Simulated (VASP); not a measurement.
## ScF3: a changed input and its effect

System: ScF3 (Pm-3m, 4 atoms in the cell).
Method of run A: Kohn-Sham DFT of a periodic cell, PBE with TS, VASP PAW PBE potentials, recommended, no spin polarisation (VASP 6.6.1).

The structure derives from an entry of the Crystallography Open Database. 

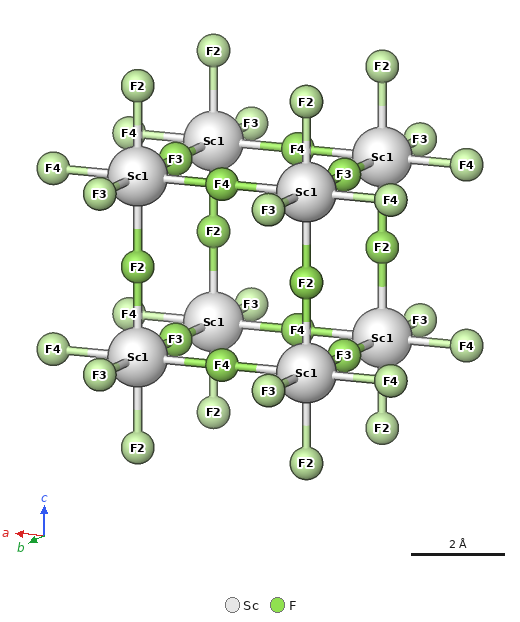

**Figure 1.** The input geometry (ball-and-stick view of the cell of the calculation, seen at an oblique angle; neighbours outside the cell are drawn fainter; atoms are numbered from 1 in the order of the input). Near neighbours in the crystal (not all of them lie inside the picture): Sc has 6 F at 2.01 Å; F has 2 Sc at 2.01 Å.

**INCAR, run A**
```
PREC = Accurate
ENCUT = 600
EDIFF = 1E-6
ISMEAR = -1
SIGMA = 0.05
LREAL = F
LASPH = T
NELM = 100
ALGO = Normal
ISIF = 3
LWAVE = F
LCHARG = F
GGA = PE
IVDW = 2
IBRION = 2
NSW = 60
EDIFFG = -0.01
```

**KPOINTS, run A**
```
regular mesh
0
Gamma
  7 7 7
```

**POSCAR, run A**
```
ScF3
1.0
    4.0124500000      0.0000000000      0.0000000000
    0.0000000000      4.0124500000      0.0000000000
    0.0000000000      0.0000000000      4.0124500000
Sc F
1 3
Direct
    0.0000000000      0.0000000000      0.0000000000
    0.0000000000      0.0000000000      0.5000000000
    0.0000000000      0.5000000000      0.0000000000
    0.5000000000      0.0000000000      0.0000000000
```

Command:
```bash
cat potpaw_PBE.64/Sc_sv/POTCAR potpaw_PBE.64/F/POTCAR > POTCAR
mpirun -np 1 vasp_std > vasp.out
```

Hardware: 1 thread of Intel Xeon (Sapphire Rapids), 176 GiB of memory available, shared host.

**OSZICAR and lines of OUTCAR (run A)**
```
N       E                     dE             d eps       ncg     rms          rms(c)
DAV:   1     0.480467448740E+03    0.48047E+03   -0.16969E+04   800   0.181E+03
DAV:   2     0.257408399816E+02   -0.45473E+03   -0.44501E+03  1056   0.523E+02
DAV:   3    -0.299536699194E+02   -0.55695E+02   -0.53955E+02  1144   0.194E+02
DAV:   4    -0.321401359015E+02   -0.21865E+01   -0.21827E+01  1160   0.393E+01
DAV:   5    -0.321728685287E+02   -0.32733E-01   -0.32724E-01   972   0.474E+00    0.164E+01
DAV:   6    -0.275273416047E+02    0.46455E+01   -0.18579E+01  1192   0.565E+01    0.709E+00
DAV:   7    -0.275419327414E+02   -0.14591E-01   -0.14761E+00  1092   0.101E+01    0.413E+00
[...]
   2 F= -.27986318E+02 E0= -.27986318E+02  d E =-.210973E-01
       N       E                     dE             d eps       ncg     rms          rms(c)
DAV:   1    -0.276050857656E+02   -0.57524E-01   -0.14298E+00   936   0.129E+01    0.203E+00
DAV:   2    -0.275533633305E+02    0.51722E-01   -0.24070E-01   916   0.381E+00    0.585E-01
DAV:   3    -0.275487067850E+02    0.46565E-02   -0.10703E-02  1028   0.190E+00    0.202E-01
DAV:   4    -0.275479462881E+02    0.76050E-03   -0.21776E-03  1204   0.663E-01    0.916E-02
DAV:   5    -0.275479213692E+02    0.24919E-04   -0.27176E-04   980   0.163E-01    0.254E-02
DAV:   6    -0.275479188782E+02    0.24910E-05   -0.26245E-05  1244   0.708E-02    0.694E-03
DAV:   7    -0.275479192988E+02   -0.42066E-06   -0.44503E-06   976   0.194E-02
   3 F= -.27989833E+02 E0= -.27989833E+02  d E =-.246122E-01
[... from OUTCAR:]
  energy without entropy =      -27.54791930  energy(sigma->0) =      -27.54791930
 E-fermi :  -2.4516     XC(G=0):  -8.0528     alpha+bet : -6.7735
  external pressure =       -0.41 kB  Pullay stress =        0.00 kB
  free  energy   TOTEN  =       -27.9898332978 eV
  energy  without entropy=      -27.9898332978  energy(sigma->0) =      -27.98983330
```

The input of run B differs as follows (lines with − go, lines with + come):
```diff
+SYSTEM = ScF3
-LREAL = F
-LASPH = T
+LREAL = .False.
+LASPH = .True.
-LWAVE = F
-LCHARG = F
+LWAVE = .False.
+LCHARG = .False.
-IVDW = 2
+IVDW = 11
+  0 0 0
```

Predict how the results change.

The total energies belong to different models, so their difference says nothing on which is more stable or more accurate. The volume per atom goes from 16.74 to 16.70 Å³. The number of SCF iterations is the same.

**OSZICAR and lines of OUTCAR (run B)**
```
N       E                     dE             d eps       ncg     rms          rms(c)
DAV:   1     0.480467448740E+03    0.48047E+03   -0.16969E+04   800   0.181E+03
DAV:   2     0.257408399816E+02   -0.45473E+03   -0.44501E+03  1056   0.523E+02
DAV:   3    -0.299536699194E+02   -0.55695E+02   -0.53955E+02  1144   0.194E+02
DAV:   4    -0.321401359015E+02   -0.21865E+01   -0.21827E+01  1160   0.393E+01
DAV:   5    -0.321728685287E+02   -0.32733E-01   -0.32724E-01   972   0.474E+00    0.164E+01
DAV:   6    -0.275273416047E+02    0.46455E+01   -0.18579E+01  1192   0.565E+01    0.709E+00
DAV:   7    -0.275419327414E+02   -0.14591E-01   -0.14761E+00  1092   0.101E+01    0.413E+00
[...]
   2 F= -.27854023E+02 E0= -.27854023E+02  d E =-.184045E-01
       N       E                     dE             d eps       ncg     rms          rms(c)
DAV:   1    -0.276060008155E+02   -0.57944E-01   -0.14702E+00   936   0.131E+01    0.206E+00
DAV:   2    -0.275528997879E+02    0.53101E-01   -0.24634E-01   916   0.386E+00    0.596E-01
DAV:   3    -0.275481137785E+02    0.47860E-02   -0.11051E-02  1020   0.194E+00    0.205E-01
DAV:   4    -0.275473363286E+02    0.77745E-03   -0.22269E-03  1204   0.671E-01    0.934E-02
DAV:   5    -0.275473103258E+02    0.26003E-04   -0.27235E-04   988   0.162E-01    0.256E-02
DAV:   6    -0.275473081235E+02    0.22023E-05   -0.25902E-05  1236   0.701E-02    0.689E-03
DAV:   7    -0.275473085370E+02   -0.41358E-06   -0.42064E-06   956   0.191E-02
   3 F= -.27857680E+02 E0= -.27857680E+02  d E =-.220616E-01
[... from OUTCAR:]
  energy without entropy =      -27.54730854  energy(sigma->0) =      -27.54730854
 E-fermi :  -2.4166     XC(G=0):  -8.0619     alpha+bet : -6.7886
  external pressure =       -0.26 kB  Pullay stress =        0.00 kB
  free  energy   TOTEN  =       -27.8576798059 eV
  energy  without entropy=      -27.8576798058  energy(sigma->0) =      -27.85767981
```

**The two runs side by side**

```tsv
quantity	run A	run B
outcome	converged	converged
free energy per atom (eV)	−6.9975	−6.9644
gap on the mesh (eV)	6.16	6.17
pressure (GPa)	−0.04	−0.03
volume per atom (Å³)	16.74	16.70
largest force (eV/Å)	0.000	0.000
SCF iterations	29	29
irreducible k-points	20	20
```

Of two timed runs behind this (inputs of 4 atoms), the shorter took 62 s of wall time and the longer 64 s, on one MPI rank of Intel Xeon Platinum 8488C (Sapphire Rapids). Among them: PBE+D3 cell relaxation, 62 s. The machines were shared with other jobs.
